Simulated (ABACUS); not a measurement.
# Run report: HfO₂, geometry relaxation (part 2 of 2)

HfO₂ (3 atoms in the cell); Kohn-Sham DFT of a periodic cell, rPW86PBE, PseudoDojo NC SR 0.5 PBE standard, no spin polarisation (ABACUS 3.10.1); cutoff 1142.88 eV, 7×7×7 k-mesh, fermi-dirac of 0.05 eV. The structure derives from an entry of the Crystallography Open Database.

Geometry of the input (Å; fractional positions):
```
0.0000  2.5575  2.5575
2.5575  0.0000  2.5575
2.5575  2.5575  0.0000
Hf 0.0000  0.0000  0.0000
O  0.7500  0.7500  0.7500
O  0.2500  0.2500  0.2500
```

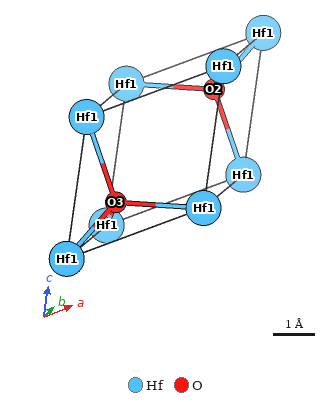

Figure 1. The geometry at step 1 of the log (ball-and-stick view of the cell of the calculation, seen slightly off an axis; atoms are numbered from 1 in the order of the input).

**Output, continued**
```
----------------------------------------------------------

 PW ALGORITHM --------------- ION=   1  ELEC=   5--------------------------------

 Density error is 1.1031387116e-05
                          Error Threshold = 1.29151324834e-05
----------------------------------------------------------
     Energy           Rydberg                 eV
----------------------------------------------------------
 E_KohnSham     -179.8544316352      -2447.0450807895
 E_Harris       -179.8644849345      -2447.1818629441
 E_Fermi        0.9699414102         13.1967299050
----------------------------------------------------------

 PW ALGORITHM --------------- ION=   1  ELEC=   6--------------------------------

 Density error is 8.51942805904e-06
                          Error Threshold = 4.59641129833e-08
----------------------------------------------------------
     Energy           Rydberg                 eV
----------------------------------------------------------
 E_KohnSham     -179.8544422568      -2447.0452253048
 E_Harris       -179.8461311772      -2446.9321472658
 E_Fermi        0.9698376287         13.1953178848
----------------------------------------------------------

 PW ALGORITHM --------------- ION=   1  ELEC=   7--------------------------------

 Density error is 6.46084799223e-08
                          Error Threshold = 3.54976169127e-08
----------------------------------------------------------
     Energy           Rydberg                 eV
----------------------------------------------------------
 E_KohnSham     -179.8544439827      -2447.0452487868
 E_Harris       -179.8549913768      -2447.0526964653
 E_Fermi        0.9697280671         13.1938272224
----------------------------------------------------------

 PW ALGORITHM --------------- ION=   1  ELEC=   8--------------------------------

 Density error is 7.00880616131e-09
                          Error Threshold = 2.69201999676e-10
----------------------------------------------------------
     Energy           Rydberg                 eV
----------------------------------------------------------
 E_KohnSham     -179.8544440054      -2447.0452490948
 E_KS(sigma->0) -179.8544440054      -2447.0452490948
 E_Harris       -179.8541937524      -2447.0418442280
 E_band         -8.5265954692        -116.0102829219
 E_one_elec     -27.7849539381       -378.0336922262
 E_Hartree      28.2838087504        384.8209601474
 E_xc           -45.8865726701       -624.3188500044
 E_Ewald        -134.4667261475      -1829.5136670116
 E_entropy(-TS) -0.0000000000        -0.0000000000
 E_descf        0.0000000000         0.0000000000
 E_exx          0.0000000000         0.0000000000
 E_Fermi        0.9697494461         13.1941180998
----------------------------------------------------------

 charge density convergence is achieved
 final etot is -2447.0452491 eV
 EFERMI = 13.1941181 eV

 STATE ENERGY(eV) AND OCCUPATIONS    NSPIN == 1
[... levels at 5 further k points ...]

------------------------------------------------------------------------------------------
 TOTAL-FORCE (eV/Angstrom)
------------------------------------------------------------------------------------------
                       Hf1         0.0000000000         0.0000000000         0.0000000000
                        O1         0.0000000000         0.0000000000         0.0000000000
                        O2         0.0000000000         0.0000000000         0.0000000000
------------------------------------------------------------------------------------------

----------------------------------------------------------------
 TOTAL-STRESS (KBAR)
----------------------------------------------------------------
        13.6347456010         0.0000000000         0.0000000000
         0.0000000000        13.6347456010        -0.0000000000
         0.0000000000        -0.0000000000        13.6347456010
----------------------------------------------------------------
 TOTAL-PRESSURE: 13.634746 KBAR

 Largest gradient in force is 0.000000 eV/A.
 Threshold is 0.010000 eV/A.

 Largest gradient in stress is 13.634746 kbar.
 Threshold is 0.200000 kbar.

 Relaxation is not converged yet!
DIRECT COORDINATES
    atom                   x                   y                   z     mag                  vx                  vy                  vz
taud_Hf1            0.0000000000        0.0000000000        0.0000000000  0.0000        0.0000000000        0.0000000000        0.0000000000
taud_O1            0.7500000000        0.7500000000        0.7500000000  0.0000        0.0000000000        0.0000000000        0.0000000000
taud_O2            0.2500000000        0.2500000000        0.2500000000  0.0000        0.0000000000        0.0000000000        0.0000000000

                          Volume (Bohr^3) = 229.003147
                             Volume (A^3) = 33.934725

 Lattice vectors: (Cartesian coordinate: in unit of a_0)
            +0.000000           +2.569636           +2.569636
            +2.569636           +0.000000           +2.569636
            +2.569636           +2.569636           +0.000000
 Reciprocal vectors: (Cartesian coordinate: in unit of 2 pi/a_0)
            -0.194580           +0.194580           +0.194580
            +0.194580           -0.194580           +0.194580
            +0.194580           +0.194580           -0.194580

 -------------------------------------------
 STEP OF RELAXATION : 2
 -------------------------------------------

[... set-up of the moved cell ...]

 PW ALGORITHM --------------- ION=   2  ELEC=   1--------------------------------
 Notice: Threshold on eigenvalues was too large.
 hsover_error=0.240000 > DRHO=0.000042
 Origin diag ethr = 0.010000
 New diag ethr = 0.000000

 Density error is 0.000034178804
                          Error Threshold = 0.000000175600
----------------------------------------------------------
     Energy           Rydberg                 eV
----------------------------------------------------------
 E_KohnSham     -179.8543637631      -2447.0441573425
 E_Harris       -179.8897839085      -2447.5260731445
 E_Fermi        0.9429748339         12.8298308114
----------------------------------------------------------

[... 3 further cycles ...]
 PW ALGORITHM --------------- ION=   2  ELEC=   5--------------------------------

 Density error is 0.000000000717
                          Error Threshold = 0.000000000135
----------------------------------------------------------
     Energy           Rydberg                 eV
----------------------------------------------------------
 E_KohnSham     -179.8543685328      -2447.0442222383
 E_KS(sigma->0) -179.8543685328      -2447.0442222383
 E_Harris       -179.8543722201      -2447.0442724068
 E_band         -8.9252144899        -121.4337729349
 E_one_elec     -28.6794109307       -390.2034039409
 E_Hartree      28.5093074427        387.8890272549
 E_xc           -45.8526078608       -623.8567350659
 E_Ewald        -133.8316571841      -1820.8731104865
 E_entropy(-TS) -0.0000000000        -0.0000000000
 E_descf        0.0000000000         0.0000000000
 E_exx          0.0000000000         0.0000000000
 E_Fermi        0.9408891010         12.8014529602
----------------------------------------------------------

 charge density convergence is achieved
 final etot is -2447.04422223834 eV
 EFERMI = 12.80145296023 eV

 STATE ENERGY(eV) AND OCCUPATIONS    NSPIN == 1
[... levels at 5 further k points ...]

------------------------------------------------------------------------------------------
 TOTAL-FORCE (eV/Angstrom)
------------------------------------------------------------------------------------------
                       Hf1         0.0000000000         0.0000000000         0.0000000000
                        O1         0.0000000000         0.0000000000         0.0000000000
                        O2         0.0000000000         0.0000000000         0.0000000000
------------------------------------------------------------------------------------------

----------------------------------------------------------------
 TOTAL-STRESS (KBAR)
----------------------------------------------------------------
       -20.0508358257        -0.0000000000        -0.0000000000
        -0.0000000000       -20.0508358257         0.0000000000
        -0.0000000000         0.0000000000       -20.0508358257
----------------------------------------------------------------
 TOTAL-PRESSURE: -20.050836 KBAR

 Largest gradient in force is 0.000000 eV/A.
 Threshold is 0.010000 eV/A.

 Largest gradient in stress is 20.050836 kbar.
 Threshold is 0.200000 kbar.

 Relaxation is not converged yet!
DIRECT COORDINATES
    atom                   x                   y                   z     mag                  vx                  vy                  vz
taud_Hf1            0.0000000000        0.0000000000        0.0000000000  0.0000        0.0000000000        0.0000000000        0.0000000000
taud_O1            0.7500000000        0.7500000000        0.7500000000  0.0000        0.0000000000        0.0000000000        0.0000000000
taud_O2            0.2500000000        0.2500000000        0.2500000000  0.0000        0.0000000000        0.0000000000        0.0000000000

                          Volume (Bohr^3) = 227.052184
                             Volume (A^3) = 33.645622

 Lattice vectors: (Cartesian coordinate: in unit of a_0)
            -0.000000           +2.562318           +2.562318
            +2.562318           +0.000000           +2.562318
            +2.562318           +2.562318           +0.000000
 Reciprocal vectors: (Cartesian coordinate: in unit of 2 pi/a_0)
            -0.195136           +0.195136           +0.195136
            +0.195136           -0.195136           +0.195136
            +0.195136           +0.195136           -0.195136

 -------------------------------------------
 STEP OF RELAXATION : 3
 -------------------------------------------

[... set-up of the moved cell ...]

 PW ALGORITHM --------------- ION=   3  ELEC=   1--------------------------------
 Notice: Threshold on eigenvalues was too large.
 hsover_error=0.240000 > DRHO=0.000091
 Origin diag ethr = 0.010000
 New diag ethr = 0.000000

 Density error is 0.000087866171
                          Error Threshold = 0.000000378730
----------------------------------------------------------
     Energy           Rydberg                 eV
----------------------------------------------------------
 E_KohnSham     -179.8544901612      -2447.0458770777
 E_Harris       -179.7968297439      -2446.2613668523
 E_Fermi        0.9548969909         12.9920400793
----------------------------------------------------------

[... 3 further cycles ...]
 PW ALGORITHM --------------- ION=   3  ELEC=   5--------------------------------

 Density error is 0.000000007313
                          Error Threshold = 0.000000000886
----------------------------------------------------------
     Energy           Rydberg                 eV
----------------------------------------------------------
 E_KohnSham     -179.8545025407      -2447.0460455089
 E_KS(sigma->0) -179.8545025407      -2447.0460455089
 E_Harris       -179.8545884802      -2447.0472147765
 E_band         -8.6856118087        -118.1738112146
 E_one_elec     -28.1407364792       -382.8743620339
 E_Hartree      28.3730347366        386.0349419695
 E_xc           -45.8729165804       -624.1330493718
 E_Ewald        -134.2138842177      -1826.0735760726
 E_entropy(-TS) -0.0000000000        -0.0000000000
 E_descf        0.0000000000         0.0000000000
 E_exx          0.0000000000         0.0000000000
 E_Fermi        0.9582235151         13.0372997630
----------------------------------------------------------

 charge density convergence is achieved
 final etot is -2447.04604550893 eV
 EFERMI = 13.03729976301 eV

 STATE ENERGY(eV) AND OCCUPATIONS    NSPIN == 1
 1/5 kpoint (Cartesian) = 0.00000 0.00000 0.00000 (2891 pws)
       1     -49.553650       0.005831
       2     -17.966550       0.005831
       3     -17.966550       0.005831
       4     -17.966550       0.005831
       5      -6.534635       0.005831
       6      -3.668367       0.005831
       7       6.818599       0.005831
       8       6.818599       0.005831
       9       6.818599       0.005831
      10      11.321692       0.005831
      11      11.321692       0.005831
      12      11.321692       0.005831
      13      15.739589       0.000000
      14      15.739589       0.000000
      15      17.578319       0.000000
      16      21.893150       0.000000

 2/5 kpoint (Cartesian) = 0.02788 0.02788 0.02788 (2911 pws)
       1     -49.551552       0.046647
       2     -18.038348       0.046647
       3     -17.974552       0.046647
       4     -17.974552       0.046647
       5      -6.291526       0.046647
       6      -3.870896       0.046647
       7       7.003600       0.046647
       8       7.003600       0.046647
       9       7.317688       0.046647
      10      10.757932       0.046647
      11      10.988129       0.046647
      12      10.988129       0.046647
      13      16.062218       0.000000
      14      16.062218       0.000000
      15      18.327266       0.000000
      16      21.123761       0.000000

 3/5 kpoint (Cartesian) = 0.05575 0.05575 0.05575 (2926 pws)
       1     -49.546831       0.046647
       2     -18.193442       0.046647
       3     -17.992447       0.046647
       4     -17.992447       0.046647
       5      -5.755425       0.046647
       6      -4.242457       0.046647
       7       7.430145       0.046647
       8       7.430145       0.046647
       9       8.395201       0.046647
      10       9.743882       0.046647
      11      10.441653       0.046647
      12      10.441653       0.046647
      13      16.448226       0.000000
      14      16.448226       0.000000
      15      18.745235       0.000000
      16      20.991305       0.000000

 4/5 kpoint (Cartesian) = 0.08363 0.08363 0.08363 (2938 pws)
       1     -49.543042       0.046647
       2     -18.312177       0.046647
       3     -18.006713       0.046647
       4     -18.006713       0.046647
       5      -5.403527       0.046647
       6      -4.392995       0.046647
       7       7.764200       0.046647
       8       7.764200       0.046647
       9       9.037404       0.046647
      10       9.193356       0.046647
      11      10.171693       0.046647
      12      10.171693       0.046647
      13      16.429594       0.000000
      14      16.429594       0.000000
      15      18.566995       0.000000
      16      20.931805       0.000000

 5/5 kpoint (Cartesian) = 0.00000 0.00000 0.05575 (2918 pws)
       1     -49.550853       0.034985
       2     -18.043900       0.034985
       3     -17.986315       0.034985
       4     -17.986315       0.034985
       5      -6.204982       0.034985
       6      -3.938949       0.034985
       7       7.025846       0.034985
       8       7.025846       0.034985
       9       7.601899       0.034985
      10       9.805523       0.034985
      11      11.337402       0.034985
      12      11.337402       0.034985
      13      15.977384       0.000000
      14      16.177450       0.000000
      15      18.599315       0.000000
      16      21.471926       0.000000

------------------------------------------------------------------------------------------
 TOTAL-FORCE (eV/Angstrom)
------------------------------------------------------------------------------------------
                       Hf1         0.0000000000         0.0000000000         0.0000000000
                        O1         0.0000000000         0.0000000000         0.0000000000
                        O2         0.0000000000         0.0000000000         0.0000000000
------------------------------------------------------------------------------------------

----------------------------------------------------------------
 TOTAL-STRESS (KBAR)
----------------------------------------------------------------
        -0.0440037251         0.0000000000         0.0000000000
        -0.0000000000        -0.0440037251         0.0000000000
        -0.0000000000         0.0000000000        -0.0440037251
----------------------------------------------------------------
 TOTAL-PRESSURE: -0.044004 KBAR

 Largest gradient in force is 0.000000 eV/A.
 Threshold is 0.010000 eV/A.

 Largest gradient in stress is 0.044004 kbar.
 Threshold is 0.200000 kbar.

 Relaxation is converged!

 --------------------------------------------
 !FINAL_ETOT_IS -2447.0460455089255447 eV
 --------------------------------------------
```

**Trajectory as extended XYZ (Å, eV, eV/Å), 3 frames, from step=0 to step=2**
```
3
Lattice="0.0000 2.5575 2.5575 2.5575 0.0000 2.5575 2.5575 2.5575 0.0000" Properties=species:S:1:pos:R:3:forces:R:3 step=0 energy=-2447.04525 pressure_GPa=1.36
Hf    0.0000    0.0000    0.0000    0.0000   0.0000   0.0000
O     3.8363    3.8363    3.8363    0.0000   0.0000   0.0000
O     1.2788    1.2788    1.2788    0.0000   0.0000   0.0000
3
Lattice="0.0000 2.5696 2.5696 2.5696 0.0000 2.5696 2.5696 2.5696 0.0000" Properties=species:S:1:pos:R:3:forces:R:3 step=1 energy=-2447.04422 pressure_GPa=-2.01
Hf    0.0000    0.0000    0.0000    0.0000   0.0000   0.0000
O     3.8545    3.8545    3.8545    0.0000   0.0000   0.0000
O     1.2848    1.2848    1.2848    0.0000   0.0000   0.0000
3
Lattice="-0.0000 2.5623 2.5623 2.5623 0.0000 2.5623 2.5623 2.5623 0.0000" Properties=species:S:1:pos:R:3:forces:R:3 step=2 energy=-2447.04605 pressure_GPa=-0.00
Hf    0.0000    0.0000    0.0000    0.0000   0.0000   0.0000
O     3.8435    3.8435    3.8435    0.0000   0.0000   0.0000
O     1.2812    1.2812    1.2812    0.0000   0.0000   0.0000
```

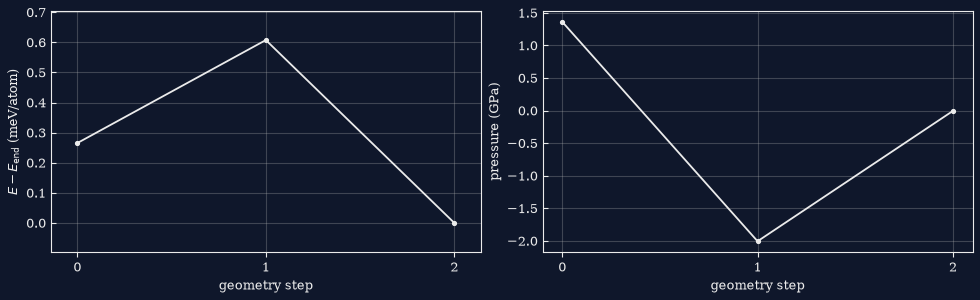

Figure 2. Progress of the relaxation, step by step (steps are counted from 0). No atom moves by more than 0.005 Å relative to the cell. The volume changes by +0.6 %, with a = b = c 5.115 → 5.125 Å (+0.2 %). Among the contacts that change: Hf1–O2 2.215 → 2.219 Å. The space group stays Fm-3m (No. 225). The energy falls by 0.3 meV per atom in 2 geometry steps. All forces vanish by symmetry, so only the cell relaxes. Pressure: 1.36 GPa at the start and 0.00 GPa at the end. (Atoms are counted from 1 in the order of the input.)

**Key numbers**

| quantity | value |
| --- | --- |
| outcome | converged |
| space group (tolerance 0.01 Å) | Fm-3m (225) |
| electrons treated | 24 |
| free energy | −2447.0460 eV |
| Fermi energy | 13.037 eV |
| gap on the k-point mesh | 3.91 eV |
| pressure | 0.00 GPa |
| final volume | 33.65 Å³ |
| largest force (length of the vector) at the end | under 0.001 eV/Å |
| final cell | a = 3.624 Å, b = 3.624 Å, c = 3.624 Å, α = 60.00°, β = 60.00°, γ = 60.00° |

Spin–orbit coupling is left out, which matters for Hf.

Hardware: 4 MPI ranks of AMD EPYC 9R45 (Zen 5). The host was shared with other jobs.
